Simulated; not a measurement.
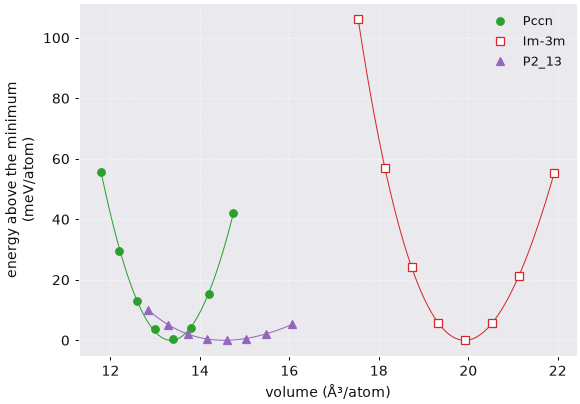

The plot gives the computed energy above the minimum against volume, with one curve for each structure, for SiO₂. Each energy curve has its own zero, so the curves don't rank the structures.

Calculation: third-order Birch-Murnaghan fit to density functional energies at scaled volumes of the given relaxed cell, shape and atoms relaxed at each volume (as far as symmetry leaves them free); energies count from the fitted minimum; plane waves with PAW datasets, Γ-centred k mesh. Level: LDA, no spin polarisation.

| setting | value |
| --- | --- |
| wave cutoff | 420 eV |
| occupations | Gaussian |
| smearing width | 0.02 eV |

Settings that differ: Pccn: k mesh 6×4×4; Im-3m: k mesh 4×4×4; P2_13: k mesh 4×4×4.

Question: Order the curves by fitted equilibrium volume, smallest first.

Answer: Pccn 13.35, P2_13 14.55, Im-3m 19.92 Å³/atom.

Question: Order the curves by fitted bulk modulus, smallest first.

Answer: P2_13 13, Pccn 96, Im-3m 101 GPa.

Keep in mind: poor fit (Pccn); pressure derivative unusual (Pccn).

Cost: 24 of the runs behind this (inputs of 24 atoms) needed 21 s to 3.8 min of wall time each (median 29 s), on 4 threads of virtual AMD Turin (Zen 5). The hosts were shared, so the times are rough. The program was a development build.
